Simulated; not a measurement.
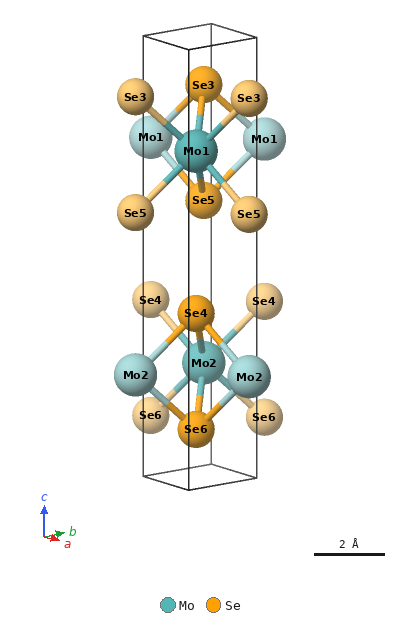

The structure as given in the input (ball-and-stick view of the cell of the calculation, seen slightly off an axis; neighbours outside the cell are drawn fainter; atoms are numbered from 1 in the order of the input). Near neighbours in the crystal (not all of them lie inside the picture): Mo has 6 Se at 2.53 Å; Se has 3 Mo at 2.53 Å.

**MoSe2: geometry relaxation**

System: MoSe2 (P6₃/mmc, 6 atoms in the cell).
Method: DFT PBE+D3(BJ), scalar-relativistic, plane waves, PAW, no spin polarisation.

The structure derives from a Materials Project entry. Figures and captions count atoms from 1; the log counts them from 0 in places.

What the program printed:
```
Engine: dft, x86_64-unknown-linux-gnu
Pseudopotentials: kind: paw
Pseudopotential: Mo, paw, valence charge 14, recommended cutoff 420 eV (normal), Mo.paw
Pseudopotential: Se, paw, valence charge 16, recommended cutoff 420 eV (normal), Se.paw
Functional definition: PBE
  parameter kappa = 0.804
  parameter beta = 0.06672455060314922
  exchange = pbe_x(kappa = kappa, mu = beta*pi^2/3)
  correlation = pbe_c(beta = beta)
Crystal: 6 atoms, lattice volume = 118.373 Å³
Basis set: ecut = 420 eV, 2347 PW (Γ), exchange–correlation on 48×48×180 points (8 copies of the dense FFT grid, shifted against one another)
Bands: 56, of which v1, the nominal top of the filled ones, is band 46 counted from 1 (45 counted from 0)
Symmetry: 24 space group operations
Space group: P63/mmc (ITA 194), of the structure as read, at distance tolerance 4.9e-5 Å
k-points: 24 of 162
Non-local potential: Mo, projectors of the file, l = 0: 3, l = 1: 2, l = 2: 2, l = 3: 1
Non-local potential: Se, projectors of the file, l = 0: 2, l = 1: 2, l = 2: 3, l = 3: 1
PAW form: soft (Blöchl's): semilocal exchange-correlation on the pseudo side does not see the compensation charge
PAW one-centre angular grid: Mo, 590 points (default); XC on 64 Gauss nodes
PAW one-centre angular grid: Se, 590 points (default); XC on 64 Gauss nodes
Initial density: superposition of atomic densities (neutral atoms: chi_scale 0, normalization atom), corrected by the library's trained network
Initial wavefunctions: pseudopotential atomic-orbital guess
Functional: x = pbe(κ = 0.804, μ = 0.2195149727645171), c = pbe(β = 0.06672455060314922)
SCF iter   1: F=—  HF=-31795.161344 eV  |F-HF|=—  |Δ(HF+E_count)|=         —  Δρ=5.12e-3  dr2=1.73e-2  ethr=1.77e-3  ⟨swp⟩=6.5  Hψ=4733  notcnv=0  defer=2
preconditioner: auto → Resta (q_TF=auto, 2.616 Å⁻¹)  ε∞=6.6  [insulator: Δε(μ)=0.853 eV  Ē_g=8.649 eV  σ=0.020 eV  W_gap=1.00  n_scr=40 (ndim 8)  ℏωp=20.5 eV  f_vac=0.032  D(μ)=0.00/eV (n_scr^D=0)  ε∞_Penn≈6.6]
SCF iter   2: F=—  HF=-31795.169684 eV  |F-HF|=—  |Δ(HF+E_count)|=   8.34e-3  Δρ=2.91e-3  dr2=3.69e-3  ethr=1.88e-5  ⟨swp⟩=2.0  Hψ=2180  notcnv=0  defer=48
SCF iter   3: F=—  HF=-31795.172255 eV  |F-HF|=—  |Δ(HF+E_count)|=   2.57e-3  Δρ=1.60e-3  dr2=1.11e-3  ethr=4.01e-6  ⟨swp⟩=2.2  Hψ=1779  notcnv=0  defer=48
SCF iter   4: F=—  HF=-31795.173524 eV  |F-HF|=—  |Δ(HF+E_count)|=   1.27e-3  Δρ=1.06e-4  dr2=7.81e-6  ethr=1.20e-6  ⟨swp⟩=2.0  Hψ=1780  notcnv=0  defer=48
SCF iter   5: F=—  HF=-31795.173535 eV  |F-HF|=—  |Δ(HF+E_count)|=   1.04e-5  Δρ=4.98e-5  dr2=2.17e-6  ethr=8.49e-9  ⟨swp⟩=2.0  Hψ=2352  notcnv=0  defer=48
SCF iter   6: F=—  HF=-31795.173536 eV  |F-HF|=—  |Δ(HF+E_count)|=   1.79e-6  Δρ=1.41e-5  dr2=2.89e-7  ethr=2.36e-9  ⟨swp⟩=2.0  Hψ=2333  notcnv=0  defer=48
SCF iter   7: F=-31795.173537 eV  HF=-31795.173537 eV  |F-HF|=1.51e-8  |Δ(HF+E_count)|=   1.50e-7  Δρ=4.09e-6  dr2=3.27e-8  ethr=1.09e-10  ⟨swp⟩=12.1  Hψ=8161  notcnv=0
SCF 1 converged in 7 iterations: F = -31795.173537 eV  dr2 = 3.27e-8
  greatest PAW one-centre occupation: 1.000 electrons in one spin orbital (limit 2), on the Se atom at site 5 (counted from 0), in its partial waves of l = 2
relax step   1: F+E_penalty+E_count = -31795.17353664 eV  Δ(F+E_penalty+E_count) = +0.000e0 eV  max|allowed force component| = 1.231e-3 eV/Å  Δτ_max = 0.0000 Å  P = +0.002 GPa  Ω = 118.373 Å³  (7 SCF iters, dr2 threshold 1.00e-7 eV, accepted)
Initial density: handed on by an earlier stage of this run
Initial wavefunctions: pseudopotential atomic-orbital guess (no wavefunctions were taken with the density)
iter 1 solved again at ethr=5.21e-8 eV; its pass at ethr=3.10e-3 eV (dr2=4.79e-5 eV) is discarded
SCF iter   1: F=—  HF=-31795.173535 eV  |F-HF|=—  |Δ(HF+E_count)|=         —  Δρ=4.08e-6  dr2=2.93e-8  ethr=5.21e-8  ⟨swp⟩=3.9  Hψ=8545  notcnv=0
preconditioner: auto → Resta (q_TF=auto, 2.616 Å⁻¹)  ε∞=6.6  [insulator: Δε(μ)=0.850 eV  Ē_g=8.639 eV  σ=0.020 eV  W_gap=1.00  n_scr=40 (ndim 8)  ℏωp=20.5 eV  f_vac=0.029  D(μ)=0.00/eV (n_scr^D=0)  ε∞_Penn≈6.6]
SCF iter   2: F=—  HF=-31795.173537 eV  |F-HF|=—  |Δ(HF+E_count)|=   1.52e-6  Δρ=2.92e-6  dr2=1.38e-8  ethr=3.18e-11  ⟨swp⟩=2.8  Hψ=2384  notcnv=0
SCF iter   3: F=—  HF=-31795.173537 eV  |F-HF|=—  |Δ(HF+E_count)|=   1.03e-8  Δρ=1.68e-6  dr2=7.53e-9  ethr=1.50e-11  ⟨swp⟩=2.0  Hψ=1679  notcnv=0
SCF iter   4: F=—  HF=-31795.173537 eV  |F-HF|=—  |Δ(HF+E_count)|=   6.11e-9  Δρ=4.81e-7  dr2=3.51e-10  ethr=8.19e-12  ⟨swp⟩=2.0  Hψ=1768  notcnv=0
SCF iter   5: F=-31795.173537 eV  HF=-31795.173537 eV  |F-HF|=2.18e-11  |Δ(HF+E_count)|=  3.64e-12  Δρ=1.89e-7  dr2=4.25e-11  ethr=1.00e-12  ⟨swp⟩=4.8  Hψ=6729  notcnv=0
SCF 2 converged in 5 iterations: F = -31795.173537 eV  dr2 = 4.25e-11
  greatest PAW one-centre occupation: 1.000 electrons in one spin orbital (limit 2), on the Se atom at site 4 (counted from 0), in its partial waves of l = 2
relax step   2: F+E_penalty+E_count = -31795.17353666 eV  Δ(F+E_penalty+E_count) = -1.476e-8 eV  max|allowed force component| = 1.226e-3 eV/Å  Δτ_max = 0.0000 Å  P = +0.002 GPa  Ω = 118.373 Å³  stress off target by 1.66e-2 GPa  SCF on the basis re-selected at this cell (its energy is not comparable with the rows above)  (5 SCF iters)
```

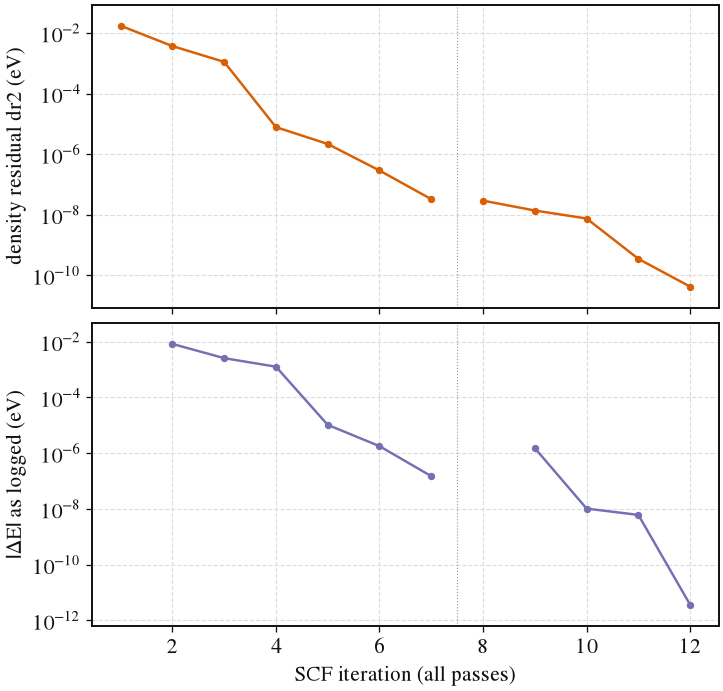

Convergence of the self-consistent field: density residual dr2 and size of the energy change against the SCF iteration. The dotted lines part the SCF passes of the relaxation: geometry steps, rejected trials and re-solves on a re-selected basis. The passes take 7 and 5 iterations.

```
basis re-selected at this cell: Δ(F+E_penalty+E_count) = -1.476e-8 eV, ΔP = +0.000 GPa vs the last step (what re-selecting the basis moved, of the pressure what is left beyond the Pulay correction that the steps carried, after the strain that the cell walked since its last selection, with what the two solves' SCF thresholds leave and, on support functions, any second-order correction that the steps lacked; it is no measure of the basis error at this ecutwfc). This SCF's stress stands 1.66e-2 GPa from its target on what of the cell is left free (relax.cell.stress_tol is 5.00e-2 GPa) and its largest allowed force component is 1.23e-3 eV/Å (relax.f_tol is 5.00e-3 eV/Å): within both
SCF converged after 5 iterations
Free energy (F): -31795.173537 eV
Harris-Foulkes:  -31795.173537 eV  (|F-HF|=2.18e-11)
Internal energy: -31795.173537 eV  (E = F + TS)
E sigma→0 (E₀):  -31795.173537 eV
Fermi energy:    13.280653 eV
--- Per-component energies (eV) ---
  E_band       = -1592.137985
  E_kinetic    = 1360.829595
  E_local      = -11450.592250  (includes V_loc(G=0)·N_el)
  E_nonlocal   = -2095.726329
  E_hartree    = 5430.505909
  E_xc         = -786.646490
  E_vxc        = -854.667643  (∫ρ·V_xc dr)
  E_paw        = -14048.311983  (= ΣΔE_a)
  E_vpaw       = 587.008997  (= ΣTr[D̂ρ^β])
  E_aug_tail   = -0.002281  (compensation charges beyond the density's cutoff)
  E_ewald      = -10202.353019
  E_disp       = -2.876688  (pairwise vdW)
  E_smearing   = -0.000000  (= −TS)
  E_closure    = 0.000000  (closes the sum)
  Σ components = -31795.173537   (vs F -31795.173537, Δ=0.00e0)
--- Forces (eV/Å), atoms counted from 1 ---
  atom   1  Mo    -0.00000000    -0.00000000     0.00000000
  atom   2  Mo    -0.00000000     0.00000000     0.00000000
  atom   3  Se     0.00000000     0.00000000    -0.00122648
  atom   4  Se    -0.00000000    -0.00000000    -0.00122648
  atom   5  Se     0.00000000     0.00000000     0.00122648
  atom   6  Se    -0.00000000    -0.00000000     0.00122648
  max |Σ_I F_I| component: 3.47e-18 eV/Å
--- Stress (GPa, compression-positive) ---
       -0.004735       0.000000       0.000000
       -0.000000      -0.004735       0.000000
        0.000000       0.000000       0.016634
  P = ⅓ Tr σ = 0.0024 GPa (0.024 kbar)
--- Band table (eV; the first three rows and the last of 24) ---
  k-point 0: bands = ["-48.3416", "-48.3416", "-34.9559", "-34.9559", "-34.9558", "-34.9558", "-34.9555", "-34.9555", "-34.9555", "-34.9555", "-34.9207", "-34.9207", "-34.9203", "-34.9203", "-34.9198", "-34.9198", "-34.9194", "-34.9194", "-34.9070", "-34.9067", "-34.9050", "-34.9046", "-22.5091", "-22.5091", "-22.3072", "-22.3072", "-22.3072", "-22.3072", "-2.0852", "-1.7121", "-1.1779", "-0.6287", "6.2530", "7.5682", "9.2926", "10.3348", "10.3348", "10.3557", "10.3557", "11.3141", "11.3141", "11.3761", "11.3761", "11.6658", "12.1741", "12.8565", "15.3199", "15.3199", "15.4086", "15.4086", "15.4605", "15.4605", "15.7157", "15.7157", "18.2215", "18.7261"]
  k-point 1: bands = ["-48.3416", "-48.3416", "-34.9559", "-34.9559", "-34.9559", "-34.9559", "-34.9555", "-34.9555", "-34.9555", "-34.9555", "-34.9206", "-34.9206", "-34.9206", "-34.9206", "-34.9195", "-34.9195", "-34.9195", "-34.9195", "-34.9069", "-34.9069", "-34.9048", "-34.9048", "-22.5091", "-22.5091", "-22.3072", "-22.3072", "-22.3072", "-22.3072", "-1.9446", "-1.9446", "-0.8602", "-0.8602", "6.7650", "6.7650", "10.3450", "10.3450", "10.3450", "10.3450", "10.4353", "10.4353", "11.3452", "11.3452", "11.3452", "11.3452", "12.6937", "12.6937", "15.3370", "15.3370", "15.3370", "15.3370", "15.6149", "15.6149", "15.6149", "15.6149", "18.5134", "18.5134"]
  k-point 2: bands = ["-48.3387", "-48.3387", "-34.9558", "-34.9557", "-34.9556", "-34.9555", "-34.9554", "-34.9553", "-34.9550", "-34.9550", "-34.9208", "-34.9208", "-34.9204", "-34.9204", "-34.9201", "-34.9199", "-34.9197", "-34.9194", "-34.9068", "-34.9064", "-34.9047", "-34.9044", "-22.5019", "-22.5019", "-22.3401", "-22.3401", "-22.3147", "-22.3147", "-1.9105", "-1.5424", "-1.0697", "-0.5441", "6.4646", "7.7744", "9.1086", "9.8866", "9.9365", "10.4989", "10.5346", "10.6784", "11.0337", "11.1094", "11.3336", "11.7067", "12.2865", "12.5415", "14.9324", "14.9787", "15.0869", "15.1687", "15.1833", "15.4913", "15.5182", "15.6956", "19.0964", "19.5375"]
  k-point 23: bands = ["-48.3134", "-48.3134", "-34.9537", "-34.9537", "-34.9529", "-34.9529", "-34.9527", "-34.9527", "-34.9526", "-34.9526", "-34.9223", "-34.9223", "-34.9215", "-34.9215", "-34.9207", "-34.9207", "-34.9202", "-34.9202", "-34.9045", "-34.9045", "-34.9022", "-34.9022", "-22.5155", "-22.5155", "-22.4813", "-22.4813", "-22.4398", "-22.4398", "0.2262", "0.2262", "0.2863", "0.2863", "7.2858", "7.2858", "7.7567", "7.7567", "8.3943", "8.3943", "8.6533", "8.6533", "9.7107", "9.7107", "10.2242", "10.2242", "12.4207", "12.4207", "14.0288", "14.0288", "14.9088", "14.9088", "15.5641", "15.5641", "16.7763", "16.7763", "19.1664", "19.1664"]
--- Relaxed structure (1 steps of the walk, 1 accepted, 1 SCFs on fresh bases) ---
  F+E_penalty+E_count = -31795.17353666 eV   max|allowed force component| = 1.226e-3 eV/Å   (the final SCF, on the basis selected at the relaxed cell)
  cell:  # Å, volume = 118.3731 Å³
    - [3.2771373614210706, 0.0, 0.0]
    - [-1.6385686807105353, 2.8380842066817524, 0.0]
    - [0.0, 0.0, 12.7272028474]
  atoms:
    - { symbol: Mo, position: [0.6666666666666667, 0.3333333333333333, 0.75] }
    - { symbol: Mo, position: [0.3333333333333333, 0.6666666666666666, 0.25] }
    - { symbol: Se, position: [0.3333333333333333, 0.6666666666666666, 0.8815286249999998] }
    - { symbol: Se, position: [0.6666666666666667, 0.3333333333333333, 0.381528625] }
    - { symbol: Se, position: [0.3333333333333333, 0.6666666666666666, 0.618471375] }
    - { symbol: Se, position: [0.6666666666666667, 0.3333333333333333, 0.11847137499999999] }
```

Trajectory as extended XYZ (Å, eV, eV/Å), 2 frames, from step=1 to step=2:
```
6
Lattice="3.2771 0.0000 0.0000 -1.6386 2.8381 0.0000 0.0000 0.0000 12.7272" Properties=species:S:1:pos:R:3:forces:R:3 step=1 energy=-31795.17354 pressure_GPa=0.00
Mo    1.6386    0.9460    9.5454    0.0000   0.0000   0.0000
Mo    0.0000    1.8921    3.1818    0.0000   0.0000   0.0000
Se    0.0000    1.8921   11.2194    0.0000   0.0000  -0.0012
Se    1.6386    0.9460    4.8558    0.0000   0.0000  -0.0012
Se    0.0000    1.8921    7.8714    0.0000   0.0000   0.0012
Se    1.6386    0.9460    1.5078    0.0000   0.0000   0.0012
6
Lattice="3.2771 0.0000 0.0000 -1.6386 2.8381 0.0000 0.0000 0.0000 12.7272" Properties=species:S:1:pos:R:3:forces:R:3 step=2 energy=-31795.17354 pressure_GPa=0.00
Mo    1.6386    0.9460    9.5454    0.0000   0.0000   0.0000
Mo    0.0000    1.8921    3.1818    0.0000   0.0000   0.0000
Se    0.0000    1.8921   11.2194    0.0000   0.0000  -0.0012
Se    1.6386    0.9460    4.8558    0.0000   0.0000  -0.0012
Se    0.0000    1.8921    7.8714    0.0000   0.0000   0.0012
Se    1.6386    0.9460    1.5078    0.0000   0.0000   0.0012
```

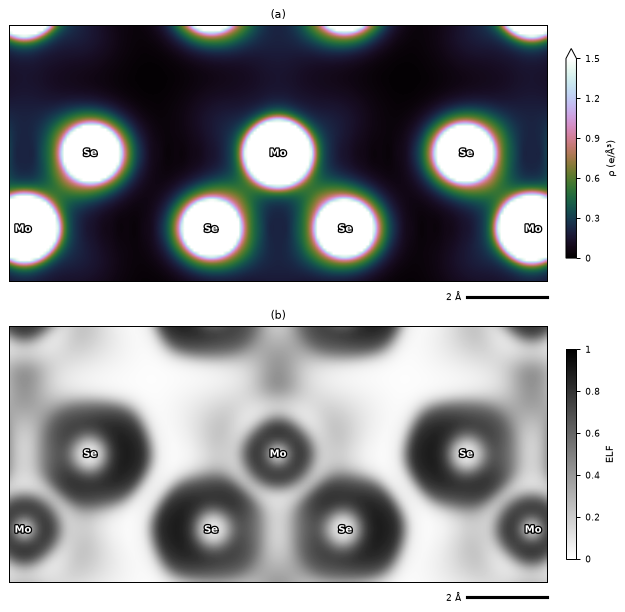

(a) valence electron density; (b) electron localisation function on the (110) plane of the conventional cell. The section cuts through Mo and Se sites. Mo–Se (2.53 Å): the density is about 0.53 e/Å³ at the midpoint; the ELF is about 0.50 at the midpoint. Away from the nuclei the density in this plane falls to 0.02 e/Å³ at its lowest. The strong features right at Mo lie inside the PAW spheres (semicore, d or f shells) and say nothing about bonding. The fields are those of the smooth PAW valence density.

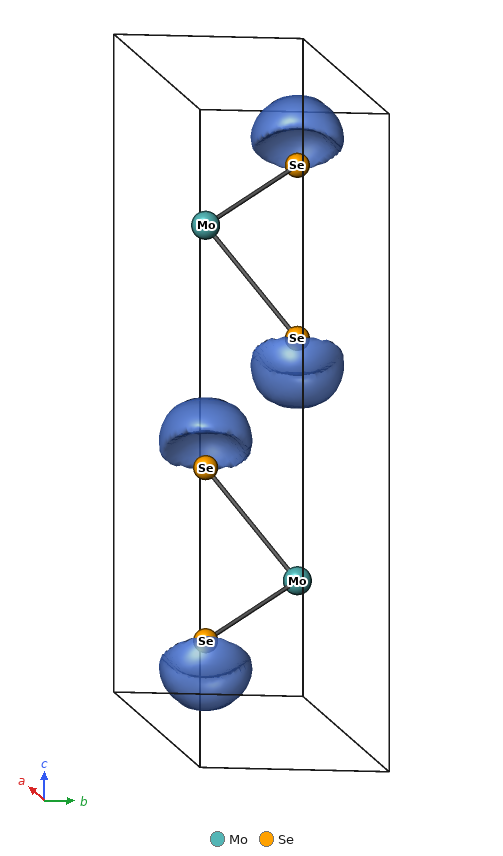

Isosurface of the electron localisation function at 0.8 (blue), seen at an oblique angle. Core shells and regions of very low density are left out. Sticks mark near contacts. The outline is the cell set on symmetry axes. Values along some short contacts: Mo–Se (2.53 Å): the ELF is about 0.50 at the midpoint.

The run was set up as follows.

The input:
```yaml
crystal:
  lattice:
    - [3.2771373614, 0.0, 0.0]
    - [-1.6385686807, 2.8380842067, 0.0]
    - [0.0, 0.0, 12.7272028474]
  atoms:
    - { symbol: Mo, position: [0.6666666667, 0.3333333333, 0.75] }
    - { symbol: Mo, position: [0.3333333333, 0.6666666667, 0.25] }
    - { symbol: Se, position: [0.3333333333, 0.6666666667, 0.881528625] }
    - { symbol: Se, position: [0.6666666667, 0.3333333333, 0.381528625] }
    - { symbol: Se, position: [0.3333333333, 0.6666666667, 0.618471375] }
    - { symbol: Se, position: [0.6666666667, 0.3333333333, 0.118471375] }
basis:
  ecutwfc: 420
kpoints:
  mp_grid: { grid: [9, 9, 2] }
hamiltonian:
  xc: pbe
  dispersion: d3bj
scf:
  occupations: { method: gaussian, width: 0.02 }
output:
  forces: true
  stress: true
  eigenvalues: true
  write_density: true
  write_potential: true
  elf: true
  volumetric_format: npy
relax:
  adjacent_minimum: "off"
  f_tol: 0.005
  max_steps: 80
  cell: { stress_tol: 0.05 }
```

Run as:
```bash
dft run input.yaml --threads 4 --pin off --max-ram 10240MiB --backend cpu --events-out ev --progress --plain --runs-dir out
```

Key numbers:

```json
{"quantity": "outcome", "value": "converged"}
{"quantity": "space group (tolerance 0.01 Å)", "value": "P6₃/mmc (194)"}
{"quantity": "electrons treated", "value": "92"}
{"quantity": "free energy", "value": "−31795.1735 eV"}
{"quantity": "Fermi energy", "value": "13.281 eV"}
{"quantity": "gap on the k-point mesh", "value": "0.85 eV"}
{"quantity": "pressure", "value": "0.00 GPa"}
{"quantity": "final volume", "value": "118.37 Å³"}
{"quantity": "largest force (length of the vector) at the end", "value": "0.001 eV/Å"}
{"quantity": "final cell", "value": "a = 3.277 Å, b = 3.277 Å, c = 12.727 Å, α = 90.00°, β = 90.00°, γ = 120.00°"}
{"quantity": "hardware", "value": "4 threads of Intel Xeon @ 2.50GHz (Skylake/Cascade Lake), 189 GiB of memory available, shared host"}
{"quantity": "wall time", "value": "29 s (CPU time 44 s)"}
{"quantity": "peak memory", "value": "0.58 GiB"}
```
